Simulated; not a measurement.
A series of calculations on Ag

Part 1: Relaxation

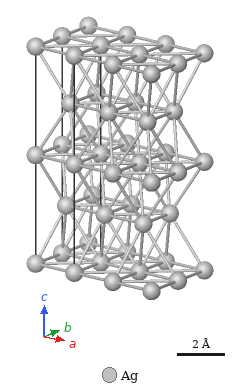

Starting structure of a crystal of Ag (set up in P6_3/mmc). The picture is a ball-and-stick view of the cell of the calculation, repeated 3 × 2 × 1 with one cell outlined, seen slightly off an axis.

Case: biaxial strain in the a-b plane of -2.0 %; c and atoms relaxed.

The calculation used DFT PBEsol, scalar-relativistic, plane waves, PAW.

Input file:
```yaml
crystal:
  lattice:
    - [2.8101129725, 0.0, 0.0]
    - [-1.4050564862, 2.4336292217, 0.0]
    - [0.0, 0.0, 9.477461443]
  atoms:
    - { symbol: Ag, position: [0.0, 0.0, 0.0] }
    - { symbol: Ag, position: [0.0, 0.0, 0.5] }
    - { symbol: Ag, position: [0.3333333333, 0.6666666667, 0.25] }
    - { symbol: Ag, position: [0.6666666667, 0.3333333333, 0.75] }
basis:
  ecutwfc: 420
kpoints:
  mp_grid: { grid: [24, 24, 6] }
hamiltonian:
  xc: pbesol
scf:
  occupations: { method: gaussian, width: 0.1 }
output:
  forces: true
  stress: true
  eigenvalues: true
relax:
  adjacent_minimum: "off"
  f_tol: 0.008
  max_steps: 40
  cell: { stress_tol: 0.015, fix: [a, b, gamma] }
```

Command:
```bash
dft run input.yaml --threads 1 --pin off --max-ram 2560MiB --backend cpu --events-out ev --progress --plain --runs-dir out
```

> Predict the outcome.

The energy falls by 0.2 meV per atom in 3 accepted moves (5 points after the start). All forces vanish by symmetry, so only the cell relaxes. Pressure: 3.78 GPa at the start and 3.18 GPa at the end. At 2 points the geometry stayed and the basis and grid were re-selected for the new cell (energy shift of less than 0.05 meV per atom at most each time). The atoms keep their places relative to the cell (all moves are under 0.005 Å). The drawn cell changes as follows: a = b unchanged at 2.810 Å, c 9.477 → 9.522 Å (+0.5 %); the volume changes by +0.5 %. Near-neighbour distances that change, for instance: Ag1–Ag3 2.872 → 2.881 Å. The space group stays P6_3/mmc (No. 194).

Part 2: Relaxation

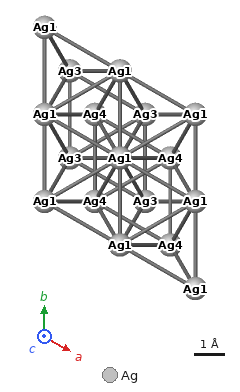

Crystalline Ag (set up in P6_3/mmc), before the relaxation. A ball-and-stick model of the cell of the calculation, repeated 2 × 2 × 1 with one cell outlined, seen along the c axis.

Level of theory: DFT PBEsol, scalar-relativistic, plane waves, PAW.

Input
```yaml
crystal:
  lattice:
    - [2.9111314733, 0.0, 0.0]
    - [-1.4555657366, 2.5211138096, 0.0]
    - [0.0, 0.0, 9.46370874]
  atoms:
    - { symbol: Ag, position: [0.0, 0.0, 0.0] }
    - { symbol: Ag, position: [0.0, 0.0, 0.5] }
    - { symbol: Ag, position: [0.33333333, 0.66666667, 0.25] }
    - { symbol: Ag, position: [0.66666667, 0.33333333, 0.75] }
basis:
  ecutwfc: 420
kpoints:
  mp_grid: { grid: [18, 18, 6] }
hamiltonian:
  xc: pbesol
scf:
  occupations: { method: gaussian, width: 0.1 }
output:
  forces: true
  stress: true
  eigenvalues: true
relax:
  adjacent_minimum: "off"
  f_tol: 0.005
  max_steps: 80
  cell: { stress_tol: 0.05 }
```

Run as
```bash
dft run input.yaml --threads 1 --pin off --max-ram 2560MiB --backend cpu --events-out ev --progress --plain --runs-dir out
```

What does the optimiser find from here?

Answer. After 2 accepted moves (4 points after the start) the energy has fallen by 39.1 meV per cell of the calculation. All forces vanish by symmetry, so only the cell relaxes. The pressure goes from −4.28 to 0.00 GPa. The line search rejected the trial step at point 1 of the run, counted from 0. The SCF was repeated once at an unchanged geometry on a basis and grid sized afresh for the cell, which shifted the energy by 0.8 meV per cell of the calculation at most. The atoms keep their places relative to the cell (all moves are under 0.005 Å). The drawn cell changes as follows: a = b 2.911 → 2.867 Å (−1.5 %), c 9.464 → 9.365 Å (−1.0 %); the volume changes by −4.0 %. Some distances before and after: Ag1–Ag1 2.911 → 2.867 Å, Ag1–Ag3 2.902 → 2.867 Å. The space group stays P6_3/mmc (No. 194).

After the run, drawn alike:

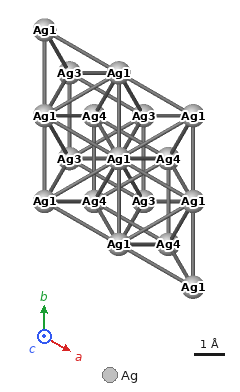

Part 3: Series

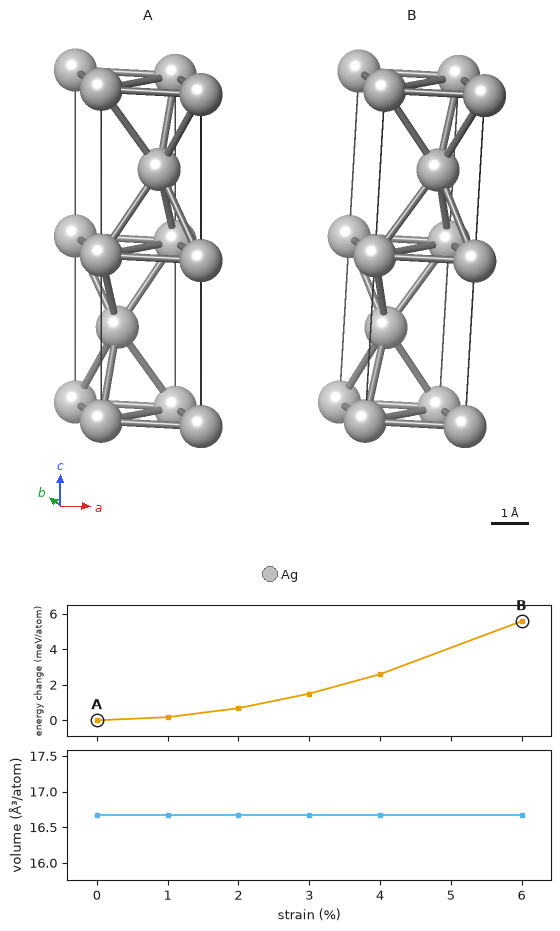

Members of a series of calculations on a crystal of Ag (set up in P6_3/mmc), marked on the first curve. Style: ball-and-stick. Shown: the cell of the calculation, slightly off an axis.

Theory: DFT PBEsol, scalar-relativistic, plane waves, PAW. (plane-wave cutoff 420 eV; k-point mesh 24 × 24 × 6; occupations gaussian; smearing width 0.1 eV; no spin polarisation)

Q: Which kind of strain is it, and how does the structure respond?

A: Shear of c along a, cell held, atoms relaxed. A (strain 0.0 %): energy change 0.0 meV/atom, volume 16.67 Å³ per atom. B (strain 6.0 %): energy change 5.6 meV/atom, volume 16.67 Å³ per atom. The rest compares A with B. The drawn cell changes at constant volume: a = b unchanged at 2.867 Å, c 9.365 → 9.382 Å (+0.2 %), α 90.0° → 91.7°, β 90.0° → 86.6°. Among the bonded contacts that change: Ag–Ag 2.867 → 2.806 to 2.946 Å.

Wall times with 4 atoms in the input, where recorded: PBEsol single point, 19 s; PBEsol cell relaxation (2 runs), 96 s to 2.5 min each; PBEsol relaxation (5 runs), 2.2 to 2.8 min each. They ran on one thread of various AMD EPYC and Intel Xeon processors. The times give a sense of scale, and aren't a controlled comparison. The hosts were shared, so the times are rough. The program was a development build.
